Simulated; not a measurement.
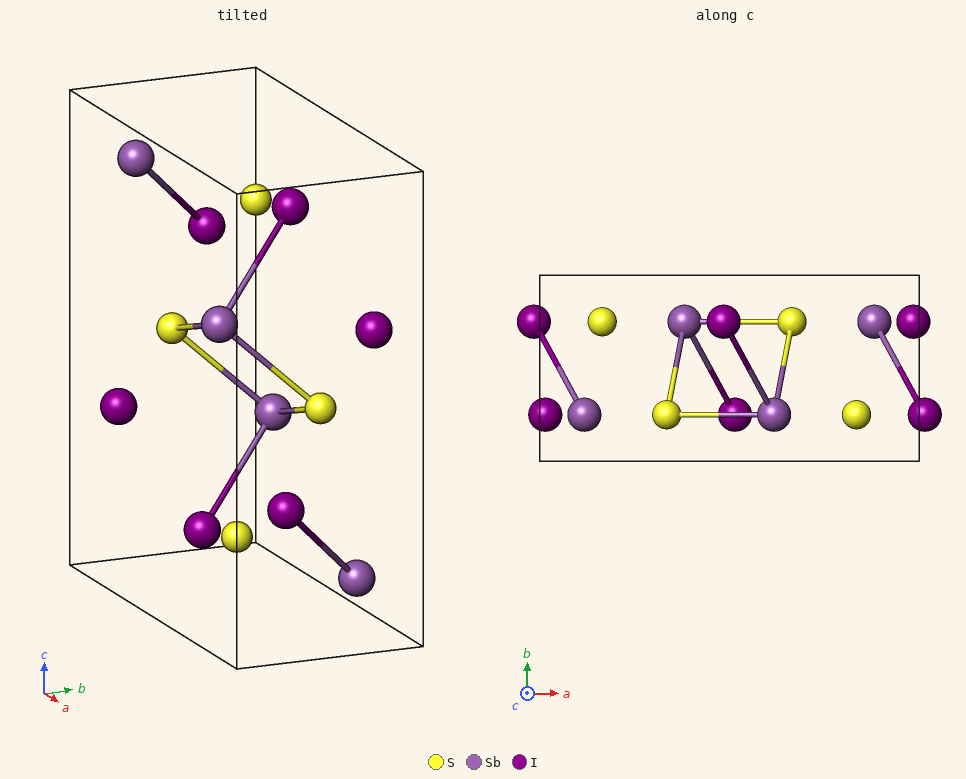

The structure above is drawn in ball-and-stick style and viewed slightly off an axis and along the c axis. The edges of the conventional unit cell are marked. Cell: a = 8.51 Å, b = 4.17 Å, c = 10.12 Å, α = 90.00°, β = 90.00°, γ = 90.00°.

The geometry is that of a structure as deposited in the Crystallography Open Database, scaled to 100.6 % of the listed volume, without relaxation. It went into a calculation with the program.

> Summary of the structure:

The material is SbSI. The symmetry is that of Pnma (No. 62), on a primitive orthorhombic lattice. It has 12 atoms to the cell (4 Sb, 4 S, 4 I). About every S there are three Sb in a trigonal pyramidal arrangement at about 2.5 to 2.9 Å. Sb bonds to three S and two I in a distorted square pyramidal arrangement (about 2.5 to 2.9 Å to S, 3.1 Å to I). Each I atom has two Sb in a bent arrangement at about 3.1 Å around it. The bonds build SbSI chains along [010].

Electronic-structure method: unnamed code, DFT, PAW plane waves, LDA. Parameters: a basis cut at 420 eV, k-points about 0.25 Å⁻¹ apart, cold smearing of 0.039 eV, no spin polarisation.

> What is the electronic character?

A semiconductor at this level, with a gap of 1.49 eV on the k-mesh.

> How charged are the atoms, by the Bader scheme?

Sb +1.04 e; S -0.71 e; I -0.33 e.

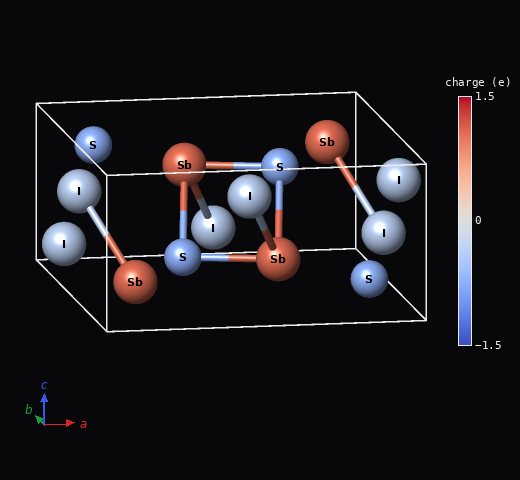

The atoms coloured by those charges. The run's cell of 12 atoms is drawn, so axes and origin can differ from the first picture.

> Does this geometry sit at a stationary point of the energy?

No. The largest force is 1.15 eV/Å, on S. The pressure is -4.0 GPa, so the cell would contract.

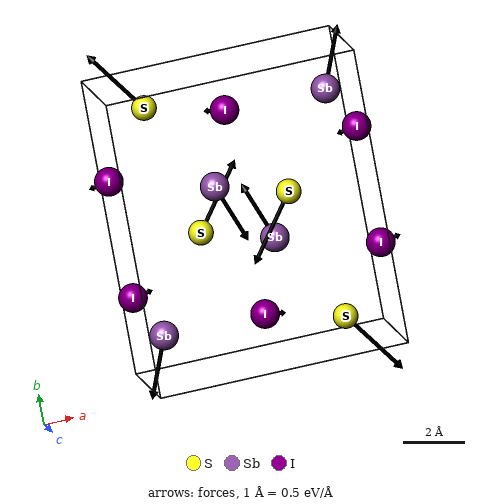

The forces as arrows. The run's cell of 12 atoms is drawn, so axes and origin can differ from the first picture.

Run time: the run behind this (12 atoms in its input) took 1.9 min of wall time on one thread (processor not recorded). The program was a development build.
